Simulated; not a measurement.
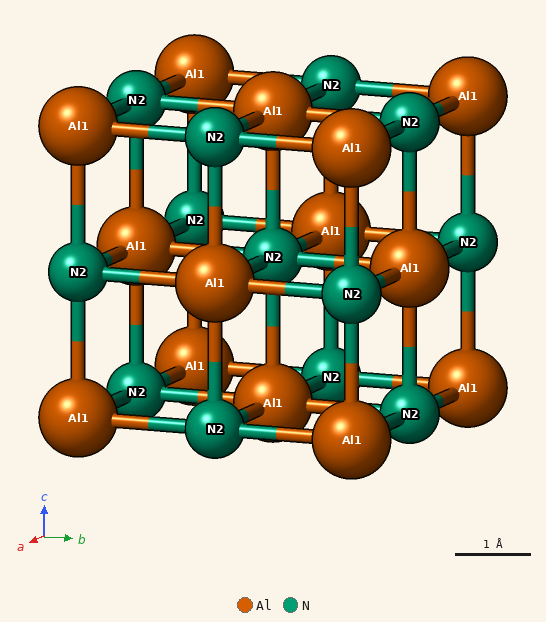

Figure 1. The structure (ball-and-stick view of the cell 4 times as large as that of the calculation, set on its symmetry axes, seen slightly off an axis; atoms are numbered from 1 in the order of the input). Near neighbours in the crystal (not all of them lie inside the picture): Al has 6 N at 1.98 Å; N has 6 Al at 1.98 Å.

# What a change does: single-point calculation on AlN

System: AlN (Fm-3m, 2 atoms in the cell).
Method of run 1: DFT PBEsol, scalar-relativistic, plane waves, PAW, no spin polarisation.

The structure derives from an entry of the Crystallography Open Database. Text and figures count atoms from 1; the logs count them from 0 in places.

## Input, run 1
```yaml
crystal:
  lattice:
    - [0.0, 1.9845714768, 1.9845714768]
    - [1.9845714768, 0.0, 1.9845714768]
    - [1.9845714768, 1.9845714768, 0.0]
  atoms:
    - { symbol: Al, position: [0.0, 0.0, 0.0] }
    - { symbol: "N", position: [0.5, 0.5, 0.5] }
basis:
  ecutwfc: 420
  ecutrho_ratio: 4
kpoints:
  mp_grid: { grid: [14, 14, 14] }
hamiltonian:
  xc: pbesol
scf:
  occupations: { method: gaussian, width: 0.05 }
output:
  forces: true
  stress: true
  eigenvalues: true
```

Hardware: 4 threads of an Arm (aarch64) CPU, shared host.

## Output, shortened to warnings, some set-up lines, iterations and results (run 1)
```
Basis set: ecut = 420 eV, 307 PW (Γ), exchange–correlation on 40×40×40 points (8 copies of the dense FFT grid, shifted against one another)
Symmetry: 48 space group operations
k-points: 104 of 2744
Initial density: superposition of atomic densities (neutral atoms: chi_scale 0, normalization atom), corrected by the library's trained network
[...]
SCF iter   1: F=—  HF=-905.714579 eV  |F-HF|=—  |Δ(HF+E_count)|=         —  Δρ=1.22e-2  dr2=2.18e-2  ethr=1.77e-3  ⟨swp⟩=4.6  Hψ=5761  notcnv=0
SCF iter   2: F=—  HF=-905.707953 eV  |F-HF|=—  |Δ(HF+E_count)|=   6.63e-3  Δρ=3.80e-3  dr2=1.39e-3  ethr=2.73e-4  ⟨swp⟩=2.7  Hψ=2276  notcnv=0
SCF iter   3: F=—  HF=-905.707522 eV  |F-HF|=—  |Δ(HF+E_count)|=   4.30e-4  Δρ=9.09e-4  dr2=4.07e-5  ethr=1.73e-5  ⟨swp⟩=2.4  Hψ=1217  notcnv=0
SCF iter   4: F=—  HF=-905.707533 eV  |F-HF|=—  |Δ(HF+E_count)|=   1.03e-5  Δρ=3.19e-5  dr2=5.55e-8  ethr=5.09e-7  ⟨swp⟩=1.0  Hψ=836  notcnv=0
SCF iter   5: F=-905.707533 eV  HF=-905.707533 eV  |F-HF|=3.32e-10  |Δ(HF+E_count)|=   3.87e-8  Δρ=4.81e-6  dr2=5.90e-10  ethr=6.94e-10  ⟨swp⟩=2.2  Hψ=1223  notcnv=0
SCF iter   6: F=-905.707533 eV  HF=-905.707533 eV  |F-HF|=2.50e-12  |Δ(HF+E_count)|=  3.69e-10  Δρ=5.06e-7  dr2=1.04e-11  ethr=7.37e-12  ⟨swp⟩=1.4  Hψ=3099  notcnv=0
SCF 1 converged in 6 iterations: F = -905.707533 eV  dr2 = 1.04e-11
SCF converged after 6 iterations
Free energy (F): -905.707533 eV
Harris-Foulkes:  -905.707533 eV  (|F-HF|=2.50e-12)
Internal energy: -905.707533 eV  (E = F + TS)
E sigma→0 (E₀):  -905.707533 eV
Fermi energy:    14.474505 eV
--- Per-component energies (eV) ---
  E_band       = 42.871329
  E_kinetic    = 165.372302
  E_local      = -162.833974  (includes V_loc(G=0)·N_el)
  E_nonlocal   = 54.971575
  E_hartree    = 59.730280
  E_xc         = -103.075367
  E_vxc        = -110.650954  (∫ρ·V_xc dr)
  E_paw        = -577.850089  (= ΣΔE_a)
  E_vpaw       = -23.448263  (= ΣTr[D̂ρ^β])
  E_aug_tail   = 0.000094  (compensation charges beyond the density's cutoff)
  E_ewald      = -342.069592
  E_core_change = 0.047238  (= ΣΔE_core)
  E_smearing   = -0.000000  (= −TS)
  E_closure    = 0.000000  (closes the sum)
  Σ components = -905.707533   (vs F -905.707533, Δ=0.00e0)
--- Forces (eV/Å), atoms counted from 1 ---
  atom   1  Al    -0.00000000     0.00000000     0.00000000
  atom   2  N      0.00000000    -0.00000000    -0.00000000
  max |Σ_I F_I| component: 8.25e-30 eV/Å
--- Stress (GPa, compression-positive) ---
       16.758725      -0.000000       0.000000
        0.000000      16.758725      -0.000000
        0.000000       0.000000      16.758725
  P = ⅓ Tr σ = 16.7587 GPa (167.587 kbar)
```

For run 2 the input was changed thus:
```diff
-    - [0.0, 1.9845714768, 1.9845714768]
-    - [1.9845714768, 0.0, 1.9845714768]
-    - [1.9845714768, 1.9845714768, 0.0]
+    - [0.0, 2.0221054148, 2.0221054148]
+    - [2.0221054148, 0.0, 2.0221054148]
+    - [2.0221054148, 2.0221054148, 0.0]
```

Predict how the results change.

With the same functional and potentials, run 2 lies 22.8 meV per atom lower. The gap on the mesh goes from 5.03 to 4.55 eV. The pressure goes from 16.76 to 0.20 GPa. The volume per atom goes from 7.82 to 8.27 Å³. The cell is scaled evenly with the atoms at fixed fractional positions, so −ΔP/Δ ln V estimates the bulk modulus midway between the two volumes: about 290 GPa. The number of SCF iterations is the same. The plane waves at Γ go from 307 to 331.

## Output, shortened to warnings, some set-up lines, iterations and results (run 2)
```
Basis set: ecut = 420 eV, 331 PW (Γ), exchange–correlation on 40×40×40 points (8 copies of the dense FFT grid, shifted against one another)
Symmetry: 48 space group operations
k-points: 104 of 2744
Initial density: superposition of atomic densities (neutral atoms: chi_scale 0, normalization atom), corrected by the library's trained network
[...]
SCF iter   1: F=—  HF=-905.759390 eV  |F-HF|=—  |Δ(HF+E_count)|=         —  Δρ=1.11e-2  dr2=1.95e-2  ethr=1.77e-3  ⟨swp⟩=4.5  Hψ=5724  notcnv=0
SCF iter   2: F=—  HF=-905.753709 eV  |F-HF|=—  |Δ(HF+E_count)|=   5.68e-3  Δρ=3.78e-3  dr2=1.58e-3  ethr=2.44e-4  ⟨swp⟩=2.7  Hψ=2272  notcnv=0
SCF iter   3: F=—  HF=-905.753225 eV  |F-HF|=—  |Δ(HF+E_count)|=   4.84e-4  Δρ=8.24e-4  dr2=3.51e-5  ethr=1.97e-5  ⟨swp⟩=2.5  Hψ=1206  notcnv=0
SCF iter   4: F=—  HF=-905.753229 eV  |F-HF|=—  |Δ(HF+E_count)|=   3.98e-6  Δρ=3.10e-5  dr2=6.58e-8  ethr=4.39e-7  ⟨swp⟩=1.1  Hψ=841  notcnv=0
SCF iter   5: F=-905.753229 eV  HF=-905.753229 eV  |F-HF|=3.19e-10  |Δ(HF+E_count)|=   2.14e-8  Δρ=4.39e-6  dr2=5.42e-10  ethr=8.22e-10  ⟨swp⟩=2.5  Hψ=1224  notcnv=0
SCF iter   6: F=-905.753229 eV  HF=-905.753229 eV  |F-HF|=2.27e-13  |Δ(HF+E_count)|=  3.54e-10  Δρ=3.83e-7  dr2=6.74e-12  ethr=6.78e-12  ⟨swp⟩=1.4  Hψ=2975  notcnv=0
SCF 1 converged in 6 iterations: F = -905.753229 eV  dr2 = 6.74e-12
SCF converged after 6 iterations
Free energy (F): -905.753229 eV
Harris-Foulkes:  -905.753229 eV  (|F-HF|=2.27e-13)
Internal energy: -905.753229 eV  (E = F + TS)
E sigma→0 (E₀):  -905.753229 eV
Fermi energy:    13.410971 eV
--- Per-component energies (eV) ---
  E_band       = 38.020792
  E_kinetic    = 162.409661
  E_local      = -168.325417  (includes V_loc(G=0)·N_el)
  E_nonlocal   = 54.455300
  E_hartree    = 61.027362
  E_xc         = -102.214173
  E_vxc        = -109.558729  (∫ρ·V_xc dr)
  E_paw        = -577.433132  (= ΣΔE_a)
  E_vpaw       = -23.014839  (= ΣTr[D̂ρ^β])
  E_aug_tail   = 0.000094  (compensation charges beyond the density's cutoff)
  E_ewald      = -335.720161
  E_core_change = 0.047238  (= ΣΔE_core)
  E_smearing   = -0.000000  (= −TS)
  E_closure    = 0.000000  (closes the sum)
  Σ components = -905.753229   (vs F -905.753229, Δ=0.00e0)
--- Forces (eV/Å), atoms counted from 1 ---
  atom   1  Al    -0.00000000    -0.00000000    -0.00000000
  atom   2  N      0.00000000    -0.00000000    -0.00000000
  max |Σ_I F_I| component: 6.93e-30 eV/Å
--- Stress (GPa, compression-positive) ---
        0.201007       0.000000       0.000000
       -0.000000       0.201007      -0.000000
        0.000000      -0.000000       0.201007
  P = ⅓ Tr σ = 0.2010 GPa (2.010 kbar)
```

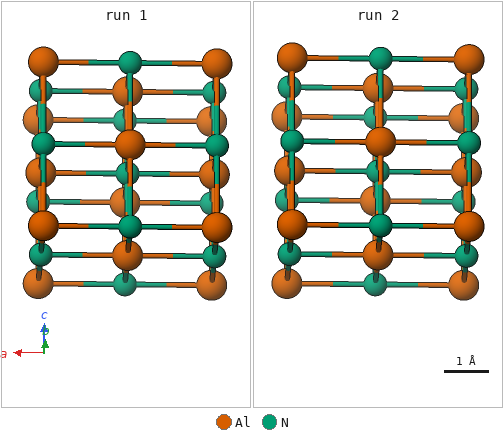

Figure 2. The two input geometries at one scale (ball-and-stick view of the cell 4 times as large as that of the calculation, set on its symmetry axes, seen at an oblique angle). No atom moves by more than 0.005 Å relative to the cell. The volume changes by +5.8 %, with a = b = c 3.969 → 4.044 Å (+1.9 %). Among the contacts that change: Al–N 1.985 → 2.022 Å.

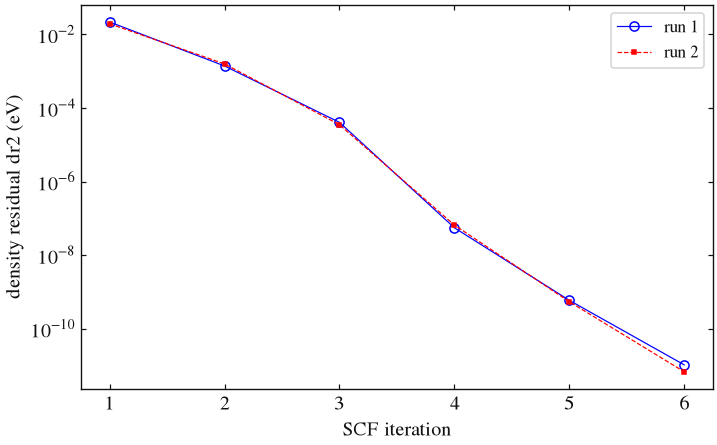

Figure 3. Convergence of the two runs: density residual dr2 against the SCF iteration. Run 1 takes 6 iterations in all, and run 2 takes 6.

## The two runs side by side

| quantity | run 1 | run 2 |
| --- | --- | --- |
| outcome | converged | converged |
| free energy per atom (eV) | −452.8538 | −452.8766 |
| gap on the mesh (eV) | 5.03 | 4.55 |
| pressure (GPa) | 16.76 | 0.20 |
| volume per atom (Å³) | 7.82 | 8.27 |
| largest force (eV/Å) | 0.000 | 0.000 |
| SCF iterations | 6 | 6 |
| irreducible k-points | 104 | 104 |
| plane waves at Γ | 307 | 331 |
| wall time (shared host) | 0.62 s | 0.62 s |

For run 1: The cell is under a pressure of 16.8 GPa at this level, so it is not at its volume of zero pressure.
